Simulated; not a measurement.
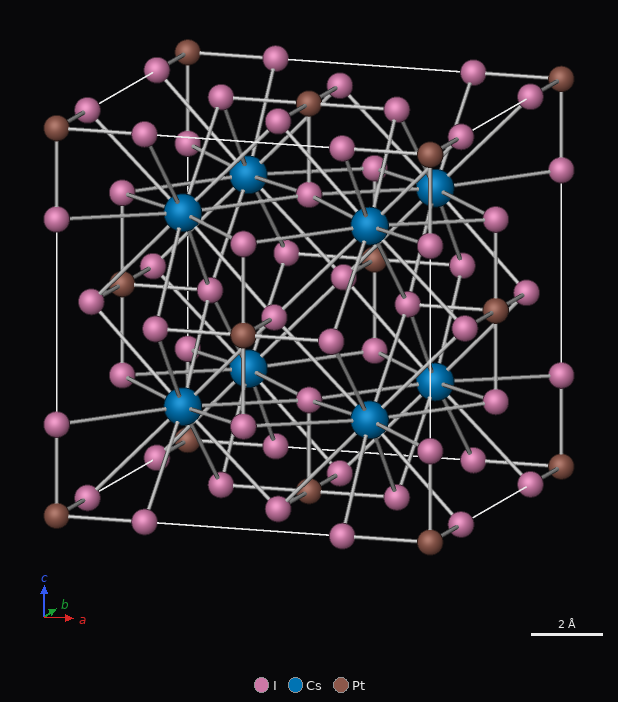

Figure 1. The starting structure (ball-and-stick view of the cell 4 times as large as that of the calculation, set on its symmetry axes, seen slightly off an axis).

**Molecular dynamics, with input and output: Cs2PtI6**

- system: Cs2PtI6 (Fm-3m, 9 atoms in the cell)
- method: DFT, PBE, plane waves, PAW

The structure derives from an entry of the Crystallography Open Database.

### Input file
```yaml
crystal:
  lattice:
    - [0.0, 5.649361, 5.649361]
    - [5.649361, 0.0, 5.649361]
    - [5.649361, 5.649361, 0.0]
  atoms:
    - { symbol: I, position: [0.7647, 0.2353, 0.2353] }
    - { symbol: I, position: [0.2353, 0.7647, 0.2353] }
    - { symbol: I, position: [0.2353, 0.7647, 0.7647] }
    - { symbol: I, position: [0.7647, 0.2353, 0.7647] }
    - { symbol: I, position: [0.2353, 0.2353, 0.7647] }
    - { symbol: I, position: [0.7647, 0.7647, 0.2353] }
    - { symbol: Cs, position: [0.25, 0.25, 0.25] }
    - { symbol: Cs, position: [0.75, 0.75, 0.75] }
    - { symbol: Pt, position: [0.0, 0.0, 0.0] }
kpoints:
  mp_grid: { grid: [2, 2, 2] }
magnetization:
  spin_polarized: false
scf:
  occupations: { method: fermi_dirac, width: 0.05 }
  max_iter: 75
hamiltonian:
  pseudopotentials: { kind: paw }
  xc: pbe
basis:
  ecutwfc: "40 Ry/bohr"
md:
  timestep: 1.0
  n_steps: 8
  ensemble: npt_langevin
  temperature: 300.0
  initial_velocities: maxwell_boltzmann
  seed: 992695
  pressure: 0.0
```

Hardware: 2 threads of Intel Xeon @ 2.50GHz (Skylake/Cascade Lake), 64 GiB of memory available, shared host.

Command:
```bash
dft run input.yaml --threads 2 --pin off --max-ram 2560MiB --backend cpu --events-out ev --progress --plain --runs-dir out
```

### The program's output
```
Error: YAML parse error: error: line 27 column 12: unknown unit factor `Ry/bohr`
  --> <input>:27:12
   |
25 |   xc: pbe
26 | basis:
27 |   ecutwfc: "40 Ry/bohr"
   |            ^ unknown unit factor `Ry/bohr`
28 | md:
29 |   timestep: 1.0
   |
```

### What the run reported

```json
{"quantity": "outcome", "value": "refused by the program"}
{"quantity": "space group of the start (tolerance 0.01 Å)", "value": "Fm-3m (225)"}
```

### What went wrong

The input was spoiled on purpose: a cutoff in the wrong unit (`basis.ecutwfc`). The program refused the input: “YAML parse error: error: line 27 column 12: unknown unit factor `Ry/bohr` --> <input>:27:12 | 25 | xc: pbe 26 | basis: 27 | ecutwfc: "40 Ry/bohr" | ^ unknown unit factor `Ry/bohr` 28 | md: 29 | timestep: 1.0 |”

Cost: the run behind this (9 atoms in its input) lasted 0.02 s of wall time on 2 threads of Intel Xeon Platinum 8259CL (Skylake/Cascade Lake). The machine was shared, and the program was a development build.
